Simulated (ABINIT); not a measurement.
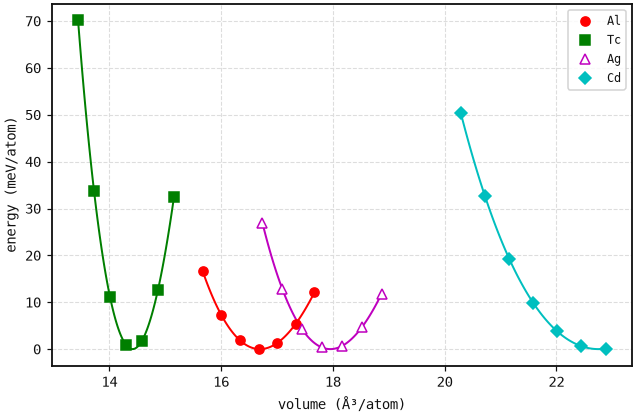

Plotted: energy against volume, with one curve for each element, for Ag, Al, Cd and Tc (all in space group P6_3/mmc (No. 194)).

Computed with ABINIT 10.8.3: plane-wave DFT, no spin polarisation; energies at scaled volumes of the given cell, shape and fractions fixed, counted from the fit's minimum, third-order Birch-Murnaghan fit. Level: PBE.

```json
{"setting": "occupations", "value": "Fermi–Dirac"}
{"setting": "smearing width", "value": "0.05 eV"}
{"setting": "potentials", "value": "JTH PAW PBE v2.0"}
```

Settings that differ: Al: wave cutoff 408 eV, k mesh 11×11×6; Tc: wave cutoff 463 eV, k mesh 11×11×6; Ag: wave cutoff 463 eV, k mesh 10×10×6; Cd: wave cutoff 599 eV, k mesh 10×10×5.

Question: Order the curves by fitted equilibrium volume, smallest first.

Answer: Tc 14.415, Al 16.694, Ag 17.953, Cd 22.757 Å³/atom.

Question: Order the curves by fitted bulk modulus, smallest first.

Answer: Cd 46.4, Al 75.5, Ag 89.9, Tc 299.4 GPa.

Note: pressures at fixed basis lie under the slope of the energies; the atomic fractions, and in a volume scan the shape, are frozen while scaling, which makes layered, chain and framework solids too stiff.

The computed values:

Al:
| volume (Å³/atom) | energy (meV/atom) |
| --- | --- |
| 15.67 | 16.66 |
| 16.00 | 7.29 |
| 16.34 | 1.88 |
| 16.67 | 0.03 |
| 17.00 | 1.29 |
| 17.34 | 5.43 |
| 17.67 | 12.10 |

Tc:
| volume (Å³/atom) | energy (meV/atom) |
| --- | --- |
| 13.44 | 70.16 |
| 13.73 | 33.74 |
| 14.01 | 11.12 |
| 14.30 | 0.91 |
| 14.58 | 1.83 |
| 14.87 | 12.59 |
| 15.16 | 32.40 |

Ag:
| volume (Å³/atom) | energy (meV/atom) |
| --- | --- |
| 16.74 | 26.99 |
| 17.09 | 12.88 |
| 17.45 | 4.21 |
| 17.81 | 0.35 |
| 18.16 | 0.66 |
| 18.52 | 4.66 |
| 18.87 | 11.86 |

Cd:
| volume (Å³/atom) | energy (meV/atom) |
| --- | --- |
| 20.29 | 50.30 |
| 20.72 | 32.63 |
| 21.15 | 19.33 |
| 21.59 | 9.85 |
| 22.02 | 3.76 |
| 22.45 | 0.63 |
| 22.88 | 0.09 |

Cost: 4 timed runs behind this (PBE equation of state; inputs of 2 atoms) took 26 s to 6 min of wall time each, on one thread of various Arm Neoverse and Intel Xeon processors. Launch command: `abinit run.abi > log 2>&1`. The hosts were shared with other jobs.
